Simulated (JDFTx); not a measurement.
**Geometry relaxation, with input and output: Ge (part 2 of 2)**

Continued. System: Ge (I4₁/amd, 2 atoms in the cell). Method: Kohn-Sham DFT of a periodic cell, SCAN, SG15-PBE-1.2, no spin polarisation (JDFTx 1.7.0 (patched build)); cutoff 1088.45 eV, 3×3×3 k-mesh, fermi-dirac of 0.05 eV. The structure derives from a Materials Project entry. The settings are looser than a standard set-up, so the numbers are not reference values.

Geometry of the input (Å; fractional positions):
```
-2.5745  2.5745  1.3974
2.5745  -2.5745  1.3974
2.5745  2.5745  -1.3974
Ge 0.5000  0.5000  0.0000
Ge 0.2500  0.7500  0.5000
```

Output, continued
```
-------- Electronic minimization -----------
Will mix electronic and kinetic density at each iteration.
	FillingsUpdate:  mu: +0.574100146  nElectrons: 28.000000
	FillingsUpdate:  mu: +0.533293004  nElectrons: 28.000000
SCF: Cycle:  0   F: -140.726312341170399   dF: -5.369e-02   |Residual|: 1.128e+00   |deigs|: 2.541e-03
	FillingsUpdate:  mu: +0.537219313  nElectrons: 28.000000
SCF: Cycle:  1   F: -140.731163775705284   dF: -4.851e-03   |Residual|: 5.716e-01   |deigs|: 2.189e-02
	FillingsUpdate:  mu: +0.541852732  nElectrons: 28.000000
[... 11 further cycles ...]
SCF: Cycle: 13   F: -140.734050846859873   dF: -4.159e-10   |Residual|: 2.301e-05   |deigs|: 7.792e-07
	FillingsUpdate:  mu: +0.540613321  nElectrons: 28.000000
SCF: Cycle: 14   F: -140.734050847225291   dF: -3.654e-10   |Residual|: 1.030e-05   |deigs|: 1.016e-06
SCF: Converged (|Delta E|<1.000000e-09 for 2 iters).

Setting wave functions to eigenvectors of Hamiltonian
# Lattice vectors:
R =
[     -4.65415      4.65415      4.65415  ]
[      4.65415     -4.65415      4.65415  ]
[      2.78074      2.78074     -2.78074  ]
unit cell volume = 240.936

# Strain tensor in Cartesian coordinates:
[   -0.0433559            0            0  ]
[            0   -0.0433559            0  ]
[            0            0    0.0530219  ]

# Stress tensor in Cartesian coordinates [Eh/a0^3]:
[  2.02281e-05            0            0  ]
[            0  2.02281e-05            0  ]
[            0            0 -4.56339e-05  ]

# Ionic positions in lattice coordinates:
ion Ge   0.500000000000000   0.500000000000000  -0.000000000000000 1
ion Ge   0.250000000000000   0.750000000000000   0.500000000000000 1

# Forces in Cartesian coordinates:
force Ge  -0.000000000000000   0.000000000000000   0.000000000000000 1
force Ge  -0.000000000000000  -0.000000000000000  -0.000000000000000 1

# Energy components:
   Eewald =     -113.2480452001444746
       EH =       28.9837497584559323
     Eloc =      -61.1869380178063267
      Enl =      -69.1182295676620271
      Exc =      -16.6284128117192189
       KE =       90.4644374137837843
-------------------------------------
     Etot =     -140.7334384250922881
       TS =        0.0006124221330018
-------------------------------------
        F =     -140.7340508472252907

LatticeMinimize: Iter:   3  F: -140.734050847225291  |grad|_K:  2.060e-03  alpha:  1.000e+00  linmin: -2.092e-01

-------- Electronic minimization -----------
Will mix electronic and kinetic density at each iteration.
	FillingsUpdate:  mu: +0.540613321  nElectrons: 28.000000
	FillingsUpdate:  mu: +0.540452447  nElectrons: 28.000000
SCF: Cycle:  0   F: -140.733873606042124   dF: -5.573e-03   |Residual|: 9.511e-02   |deigs|: 8.041e-04
	FillingsUpdate:  mu: +0.539551692  nElectrons: 28.000000
SCF: Cycle:  1   F: -140.734055634077322   dF: -1.820e-04   |Residual|: 4.812e-02   |deigs|: 1.090e-03
	FillingsUpdate:  mu: +0.539161052  nElectrons: 28.000000
[... 8 further cycles ...]
SCF: Cycle: 10   F: -140.734098326027834   dF: -9.627e-10   |Residual|: 1.893e-05   |deigs|: 5.126e-07
	FillingsUpdate:  mu: +0.539370828  nElectrons: 28.000000
SCF: Cycle: 11   F: -140.734098326388278   dF: -3.604e-10   |Residual|: 8.920e-06   |deigs|: 3.485e-07
SCF: Converged (|Delta E|<1.000000e-09 for 2 iters).

Setting wave functions to eigenvectors of Hamiltonian
# Lattice vectors:
R =
[     -4.64458      4.64458      4.64458  ]
[      4.64458     -4.64458      4.64458  ]
[      2.79425      2.79425     -2.79425  ]
unit cell volume = 241.111

# Strain tensor in Cartesian coordinates:
[    -0.045324            0            0  ]
[            0    -0.045324            0  ]
[            0            0    0.0581359  ]

# Stress tensor in Cartesian coordinates [Eh/a0^3]:
[ -2.03328e-07            0            0  ]
[            0 -2.03328e-07            0  ]
[            0            0 -1.89502e-05  ]

# Ionic positions in lattice coordinates:
ion Ge   0.500000000000000   0.500000000000000   0.000000000000000 1
ion Ge   0.250000000000000   0.750000000000000   0.500000000000000 1

# Forces in Cartesian coordinates:
force Ge  -0.000000000000000   0.000000000000000   0.000000000000000 1
force Ge  -0.000000000000000  -0.000000000000000   0.000000000000000 1

# Energy components:
   Eewald =     -113.1933717495793132
       EH =       29.0244588938983696
     Eloc =      -61.2827850423366982
      Enl =      -69.1158325464202647
      Exc =      -16.6288527722440023
       KE =       90.4628972457482519
-------------------------------------
     Etot =     -140.7334859709336570
       TS =        0.0006123554546200
-------------------------------------
        F =     -140.7340983263882777

LatticeMinimize: Iter:   4  F: -140.734098326388278  |grad|_K:  7.254e-04  alpha:  1.000e+00  linmin: -8.499e-01

-------- Electronic minimization -----------
Will mix electronic and kinetic density at each iteration.
	FillingsUpdate:  mu: +0.539370828  nElectrons: 28.000000
	FillingsUpdate:  mu: +0.537081120  nElectrons: 28.000000
SCF: Cycle:  0   F: -140.734037064986950   dF: -9.590e-04   |Residual|: 7.341e-02   |deigs|: 3.893e-05
	FillingsUpdate:  mu: +0.536977096  nElectrons: 28.000000
SCF: Cycle:  1   F: -140.734088695725177   dF: -5.163e-05   |Residual|: 4.173e-02   |deigs|: 1.371e-03
	FillingsUpdate:  mu: +0.537125953  nElectrons: 28.000000
[... 8 further cycles ...]
SCF: Cycle: 10   F: -140.734105710789294   dF: -4.402e-10   |Residual|: 1.188e-05   |deigs|: 1.137e-06
	FillingsUpdate:  mu: +0.537127378  nElectrons: 28.000000
SCF: Cycle: 11   F: -140.734105710945187   dF: -1.559e-10   |Residual|: 5.967e-06   |deigs|: 1.470e-07
SCF: Converged (|Delta E|<1.000000e-09 for 2 iters).

Setting wave functions to eigenvectors of Hamiltonian
# Lattice vectors:
R =
[      -4.6447       4.6447       4.6447  ]
[       4.6447      -4.6447       4.6447  ]
[      2.80149      2.80149     -2.80149  ]
unit cell volume = 241.749

# Strain tensor in Cartesian coordinates:
[   -0.0452979            0            0  ]
[            0   -0.0452979            0  ]
[            0            0     0.060877  ]

# Stress tensor in Cartesian coordinates [Eh/a0^3]:
[  6.83583e-07            0            0  ]
[            0  6.83583e-07            0  ]
[            0            0 -4.78185e-06  ]

# Ionic positions in lattice coordinates:
ion Ge   0.500000000000000   0.500000000000000   0.000000000000000 1
ion Ge   0.250000000000000   0.750000000000000   0.500000000000000 1

# Forces in Cartesian coordinates:
force Ge   0.000000000000000   0.000000000000000   0.000000000000000 1
force Ge   0.000000000000000   0.000000000000000   0.000000000000000 1

# Energy components:
   Eewald =     -113.0831994237843219
       EH =       29.0862529465582682
     Eloc =      -61.4535549795821865
      Enl =      -69.1156510882430979
      Exc =      -16.6273493406844466
       KE =       90.4600085185513194
-------------------------------------
     Etot =     -140.7334933671844794
       TS =        0.0006123437607015
-------------------------------------
        F =     -140.7341057109451867

LatticeMinimize: Iter:   5  F: -140.734105710945187  |grad|_K:  1.872e-04  alpha:  1.000e+00  linmin: -9.771e-01

-------- Electronic minimization -----------
Will mix electronic and kinetic density at each iteration.
	FillingsUpdate:  mu: +0.537127378  nElectrons: 28.000000
	FillingsUpdate:  mu: +0.536627262  nElectrons: 28.000000
SCF: Cycle:  0   F: -140.734099523823573   dF: -1.139e-04   |Residual|: 1.938e-02   |deigs|: 4.508e-06
	FillingsUpdate:  mu: +0.536548796  nElectrons: 28.000000
SCF: Cycle:  1   F: -140.734104249866618   dF: -4.726e-06   |Residual|: 1.061e-02   |deigs|: 3.305e-04
	FillingsUpdate:  mu: +0.536550799  nElectrons: 28.000000
[... 7 further cycles ...]
SCF: Cycle:  9   F: -140.734106241046419   dF: -2.897e-10   |Residual|: 1.002e-05   |deigs|: 2.624e-07
	FillingsUpdate:  mu: +0.536575987  nElectrons: 28.000000
SCF: Cycle: 10   F: -140.734106241193700   dF: -1.473e-10   |Residual|: 4.236e-06   |deigs|: 2.483e-07
SCF: Converged (|Delta E|<1.000000e-09 for 2 iters).

Setting wave functions to eigenvectors of Hamiltonian
# Lattice vectors:
R =
[     -4.64419      4.64419      4.64419  ]
[      4.64419     -4.64419      4.64419  ]
[      2.80382      2.80382     -2.80382  ]
unit cell volume = 241.897

# Strain tensor in Cartesian coordinates:
[   -0.0454034            0            0  ]
[            0   -0.0454034            0  ]
[            0            0    0.0617609  ]

# Stress tensor in Cartesian coordinates [Eh/a0^3]:
[ -2.48349e-07            0            0  ]
[            0 -2.48349e-07            0  ]
[            0            0  -3.6535e-07  ]

# Ionic positions in lattice coordinates:
ion Ge   0.500000000000000   0.500000000000000   0.000000000000000 1
ion Ge   0.250000000000000   0.750000000000000   0.500000000000000 1

# Forces in Cartesian coordinates:
force Ge  -0.000000000000000  -0.000000000000000  -0.000000000000000 1
force Ge   0.000000000000000  -0.000000000000000  -0.000000000000000 1

# Energy components:
   Eewald =     -113.0561954647973693
       EH =       29.1020333404268747
     Eloc =      -61.4961126187458049
      Enl =      -69.1154777355565813
      Exc =      -16.6270539886936035
       KE =       90.4593125676208984
-------------------------------------
     Etot =     -140.7334938997456106
       TS =        0.0006123414480802
-------------------------------------
        F =     -140.7341062411937003

LatticeMinimize: Iter:   6  F: -140.734106241193700  |grad|_K:  1.946e-05  alpha:  1.000e+00  linmin: -5.808e-01

-------- Electronic minimization -----------
Will mix electronic and kinetic density at each iteration.
	FillingsUpdate:  mu: +0.536575987  nElectrons: 28.000000
	FillingsUpdate:  mu: +0.536440506  nElectrons: 28.000000
SCF: Cycle:  0   F: -140.734106107833696   dF: -6.313e-07   |Residual|: 3.576e-03   |deigs|: 2.812e-08
	FillingsUpdate:  mu: +0.536448759  nElectrons: 28.000000
SCF: Cycle:  1   F: -140.734106217373466   dF: -1.095e-07   |Residual|: 2.031e-03   |deigs|: 6.747e-05
	FillingsUpdate:  mu: +0.536468828  nElectrons: 28.000000
[... 3 further cycles ...]
SCF: Cycle:  5   F: -140.734106244515317   dF: -1.998e-10   |Residual|: 1.786e-05   |deigs|: 2.745e-06
	FillingsUpdate:  mu: +0.536464109  nElectrons: 28.000000
SCF: Cycle:  6   F: -140.734106244772505   dF: -2.572e-10   |Residual|: 1.556e-05   |deigs|: 1.139e-06
SCF: Converged (|Delta E|<1.000000e-09 for 2 iters).

Setting wave functions to eigenvectors of Hamiltonian
# Lattice vectors:
R =
[     -4.64438      4.64438      4.64438  ]
[      4.64438     -4.64438      4.64438  ]
[        2.804        2.804       -2.804  ]
unit cell volume = 241.932

# Strain tensor in Cartesian coordinates:
[   -0.0453639            0            0  ]
[            0   -0.0453639            0  ]
[            0            0     0.061828  ]

# Stress tensor in Cartesian coordinates [Eh/a0^3]:
[   1.8424e-07            0            0  ]
[            0   1.8424e-07            0  ]
[            0            0 -2.00167e-08  ]

# Ionic positions in lattice coordinates:
ion Ge   0.500000000000000   0.500000000000000   0.000000000000000 1
ion Ge   0.250000000000000   0.750000000000000   0.500000000000000 1

# Forces in Cartesian coordinates:
force Ge   0.000000000000000  -0.000000000000000   0.000000000000000 1
force Ge   0.000000000000000   0.000000000000000   0.000000000000000 1

# Energy components:
   Eewald =     -113.0506018889984432
       EH =       29.1049621814430886
     Eloc =      -61.5045509183286825
      Enl =      -69.1155050646930817
      Exc =      -16.6269529369084061
       KE =       90.4591547240811025
-------------------------------------
     Etot =     -140.7334939034043941
       TS =        0.0006123413681027
-------------------------------------
        F =     -140.7341062447725051

LatticeMinimize: Iter:   7  F: -140.734106244772505  |grad|_K:  1.004e-05  alpha:  1.000e+00  linmin:  6.216e-01
LatticeMinimize: Converged (|Delta F|<1.000000e-06 for 2 iters).

Dumping 'run.eigStats' ...
	eMin: -0.357326 at state 0 ( [ +0.000000 +0.000000 +0.000000 ] spin 0 )
	HOMO: +0.511313 at state 1 ( [ +0.000000 +0.000000 +0.333333 ] spin 0 )
	mu  : +0.536464
	LUMO: +0.538483 at state 2 ( [ +0.000000 +0.333333 +0.000000 ] spin 0 )
	eMax: +1.135531 at state 4 ( [ +0.333333 +0.333333 -0.333333 ] spin 0 )
	HOMO-LUMO gap: +0.027170
	Optical gap  : +0.058862 at state 3 ( [ +0.000000 +0.333333 +0.333333 ] spin 0 )
Done!
```

Trajectory as extended XYZ (Å, eV, eV/Å), 8 frames, from step=0 to step=7
```
2
Lattice="-2.5745 2.5745 1.3974 2.5745 -2.5745 1.3974 2.5745 2.5745 -1.3974" Properties=species:S:1:pos:R:3:forces:R:3 step=0 energy=-3829.38159
Ge    0.0000    0.0000    1.3974    0.0000   0.0000   0.0000
Ge    2.5745    0.0000    0.6987    0.0000   0.0000   0.0000
2
Lattice="-2.5564 2.5564 1.4027 2.5564 -2.5564 1.4027 2.5564 2.5564 -1.4027" Properties=species:S:1:pos:R:3:forces:R:3 step=1 energy=-3829.42019
Ge    0.0000    0.0000    1.4027    0.0000   0.0000   0.0000
Ge    2.5564    0.0000    0.7013    0.0000   0.0000   0.0000
2
Lattice="-2.4321 2.4321 1.4463 2.4321 -2.4321 1.4463 2.4321 2.4321 -1.4463" Properties=species:S:1:pos:R:3:forces:R:3 step=2 energy=-3829.54904
Ge    0.0000    0.0000    1.4463    0.0000   0.0000   0.0000
Ge    2.4321    0.0000    0.7232    0.0000   0.0000   0.0000
2
Lattice="-2.4629 2.4629 1.4715 2.4629 -2.4629 1.4715 2.4629 2.4629 -1.4715" Properties=species:S:1:pos:R:3:forces:R:3 step=3 energy=-3829.56862
Ge    0.0000    0.0000    1.4715    0.0000   0.0000   0.0000
Ge    2.4629    0.0000    0.7358    0.0000   0.0000   0.0000
2
Lattice="-2.4578 2.4578 1.4787 2.4578 -2.4578 1.4787 2.4578 2.4578 -1.4787" Properties=species:S:1:pos:R:3:forces:R:3 step=4 energy=-3829.56991
Ge    0.0000    0.0000    1.4787    0.0000   0.0000   0.0000
Ge    2.4578    0.0000    0.7393    0.0000   0.0000   0.0000
2
Lattice="-2.4579 2.4579 1.4825 2.4579 -2.4579 1.4825 2.4579 2.4579 -1.4825" Properties=species:S:1:pos:R:3:forces:R:3 step=5 energy=-3829.57011
Ge    0.0000    0.0000    1.4825    0.0000   0.0000   0.0000
Ge    2.4579    0.0000    0.7412    0.0000   0.0000   0.0000
2
Lattice="-2.4576 2.4576 1.4837 2.4576 -2.4576 1.4837 2.4576 2.4576 -1.4837" Properties=species:S:1:pos:R:3:forces:R:3 step=6 energy=-3829.57012
Ge    0.0000    0.0000    1.4837    0.0000   0.0000   0.0000
Ge    2.4576    0.0000    0.7419    0.0000   0.0000   0.0000
2
Lattice="-2.4577 2.4577 1.4838 2.4577 -2.4577 1.4838 2.4577 2.4577 -1.4838" Properties=species:S:1:pos:R:3:forces:R:3 step=7 energy=-3829.57012
Ge    0.0000    0.0000    1.4838    0.0000   0.0000   0.0000
Ge    2.4577    0.0000    0.7419    0.0000   0.0000   0.0000
```

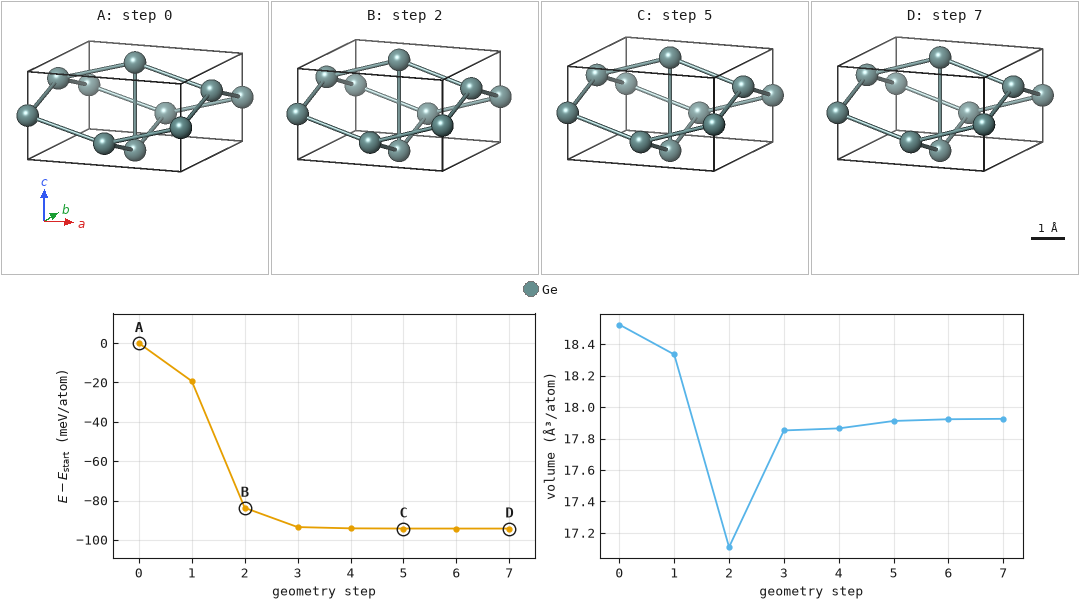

*Frames of the relaxation (ball-and-stick view of the cell 2 times as large as that of the calculation, set on its symmetry axes, seen slightly off an axis) above the curves, on which the letters mark them (steps are counted from 0).*

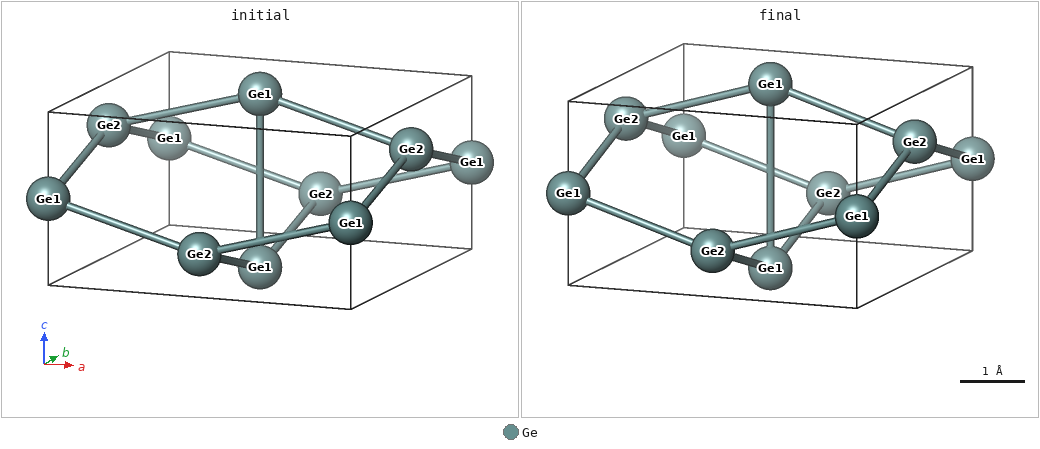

*Before (left) and after (right) the relaxation, at one scale (ball-and-stick view of the cell 2 times as large as that of the calculation, set on its symmetry axes, seen slightly off an axis).*

No atom moves by more than 0.005 Å relative to the cell. Cell: a = b 5.149 → 4.915 Å (−4.5 %), c 2.795 → 2.968 Å (+6.2 %). Volume −3.2 %. Among the contacts that change: Ge1–Ge1 2.795 → 2.968 Å, Ge1–Ge2 2.668 → 2.567 Å. Among the angles that change: Ge2–Ge1–Ge2 149.6° → 146.4°. The space group stays I4_1/amd (No. 141). Over 7 geometry steps the energy falls by 94.3 meV per atom. All forces vanish by symmetry, so only the cell relaxes. (Atoms are counted from 1 in the order of the input.)

Key numbers

| quantity | value |
| --- | --- |
| outcome | converged |
| space group (tolerance 0.01 Å) | I4₁/amd (141) |
| electrons treated | 28 |
| free energy | −3829.5701 eV |
| Fermi energy | 14.598 eV |
| gap on the k-point mesh | none (metallic) |
| pressure | 0.00 GPa |
| final volume | 35.85 Å³ |
| largest force (length of the vector) at the end | under 0.001 eV/Å |
| final cell | a = 3.779 Å, b = 3.779 Å, c = 3.779 Å, α = 98.87°, β = 98.87°, γ = 133.76° |

Notes

Settings chosen away from the usual ones: functional set to SCAN. The settings depart from the standard set-up of this series, which can bear on the numbers. Points of doubt noted for this run: coarse mesh; metagga forces on grid.

Hardware: one thread of Intel Xeon 6975P-C (Granite Rapids). The host was shared with other jobs.
